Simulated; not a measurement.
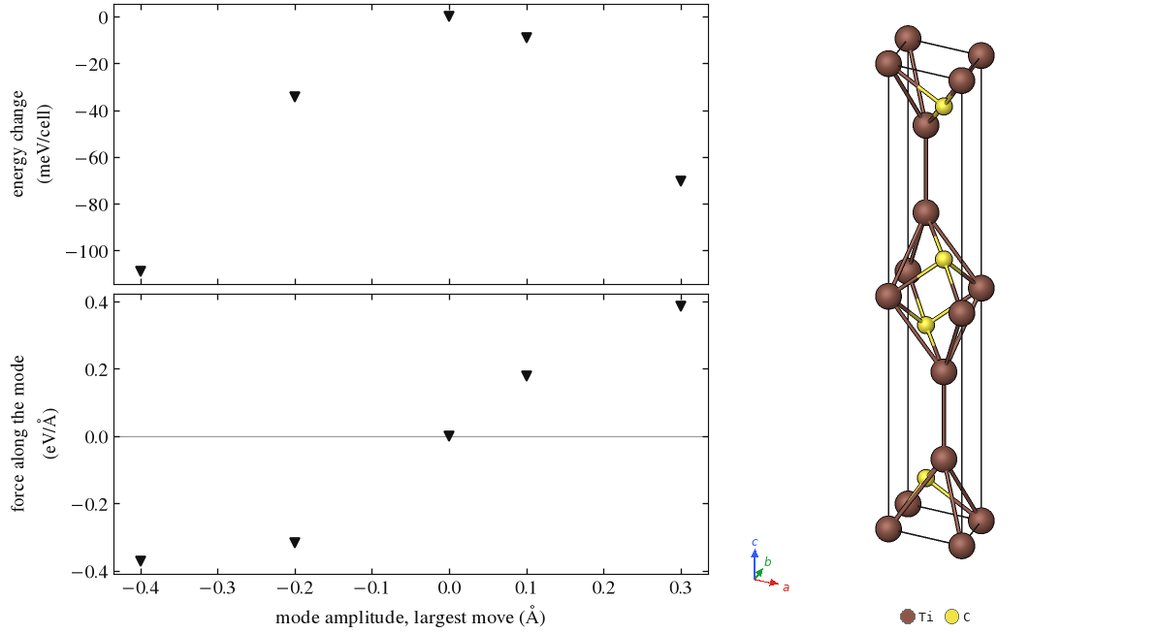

Figure. Energy change and force along the mode against mode amplitude for Ti₃C₂, space group P6_3/mmc (No. 194). The cell is drawn beside the plot.

The energy falls on both sides, so the starting structure is a maximum along this path and is unstable to this distortion. The energy change is −108.8 meV/cell at mode amplitude −0.4 Å and −70.3 meV/cell at 0.3 Å; the lowest computed point is at mode amplitude −0.4 Å (−108.8 meV/cell), at the edge of the range, so the minimum may lie beyond it; the curve passes over a maximum at 0.0 Å (0.0 meV/cell). The force along the mode rises from −0.3705 eV/Å at mode amplitude −0.4 Å to 0.3856 eV/Å at 0.3 Å, and changes sign near 0.0 Å.

Method: a normal mode of the cell frozen into a crystal at growing amplitude, by plane-wave density functional theory with PAW datasets, free energies less that of the undisturbed cell; scalar-relativistic. Level: PBEsol, no spin polarisation.

```tsv
setting	value
wave cutoff	420 eV
k mesh	18×18×4
occupations	Gaussian
smearing width	0.15 eV
k shift	(0, 0, 0) (mesh steps)
start	relaxed
```

Starting cell:
```yaml
crystal:
  lattice:
    - [3.04209, 0.00000, 0.00000]
    - [-1.52104, 2.63453, 0.00000]
    - [0.00000, 0.00000, 14.98465]
  atoms:
    - { symbol: Ti, position: [0.33333, 0.66667, 0.84379] }
    - { symbol: Ti, position: [0.66667, 0.33333, 0.34379] }
    - { symbol: Ti, position: [0.66667, 0.33333, 0.15621] }
    - { symbol: Ti, position: [0.33333, 0.66667, 0.65621] }
    - { symbol: Ti, position: [0.00000, 0.00000, 0.00000] }
    - { symbol: Ti, position: [0.00000, 0.00000, 0.50000] }
    - { symbol: C, position: [0.66667, 0.33333, 0.91438] }
    - { symbol: C, position: [0.33333, 0.66667, 0.41438] }
    - { symbol: C, position: [0.66667, 0.33333, 0.58562] }
    - { symbol: C, position: [0.33333, 0.66667, 0.08562] }
```

Displacement pattern for amplitude 1 (x, y, z for each atom, in the order of the cell):
```
atom      x     y     z
 Ti1  -1.00  0.00  0.00
 Ti2   1.00  0.00  0.00
 Ti3  -1.00  0.00  0.00
 Ti4   1.00  0.00  0.00
 Ti5  -0.93  0.00  0.00
 Ti6   0.93  0.00  0.00
  C7  -0.95  0.00  0.00
  C8   0.95  0.00  0.00
  C9   0.95  0.00  0.00
 C10  -0.95  0.00  0.00
```

Timing: 5 of the runs behind this (PBEsol single point; inputs of 10 atoms) took 24 to 99 s of wall time each (median 73 s), on 2 threads of Arm Neoverse V2. Launch command: `dft run input.yaml --threads 2 --pin off --max-ram 5120MiB --backend cpu --events-out ev --progress --plain --runs-dir out`. The hosts were shared, so the times are rough. The program was a development build.
